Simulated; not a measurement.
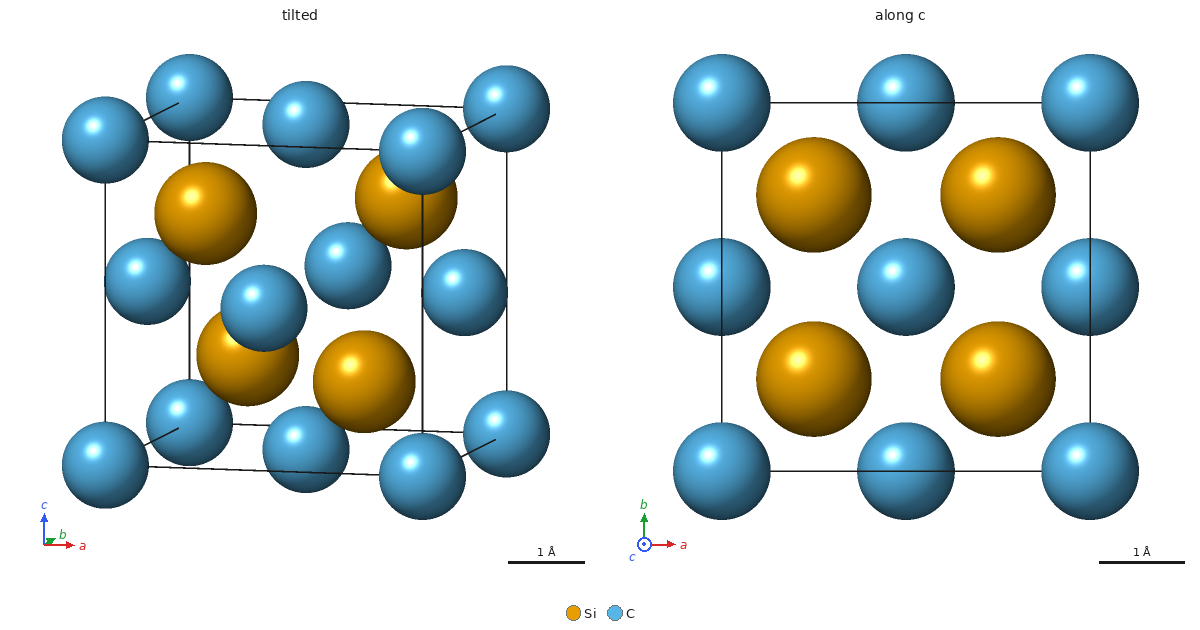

Spheres-only drawing of the structure, looking slightly off an axis and along the c axis. The frame is the conventional unit cell; atoms at its boundary are shown with their periodic copies.

SiC, space group F-43m (No. 216), a = 4.36 Å, b = 4.36 Å, c = 4.36 Å, α = 90.00°, β = 90.00°, γ = 90.00°.

Theory: DFT, PBEsol, plane waves, PAW. Numerical settings: 420 eV cutoff, k-points about 0.31 Å⁻¹ apart, no spin polarisation.

What does the calculation say: metal or gapped?

Answer. A semiconductor at this level, with a gap of 1.24 eV, indirect; the smallest direct gap is 4.45 eV.

State the electronic part of the dielectric constant.

Answer. ε∞ averages 7.1.

The cell started as a structure listed in the Materials Project. Earlier steps of the study may have refined or changed the cell and positions. The program was used for an electronic-structure calculation on it.

Run time: the PBEsol phonon run behind this needed 7.1 s of wall time on 2 threads of Arm Neoverse V2, with a peak memory of 0.36 GiB. The host was shared, so the time is rough. The program was a development build.
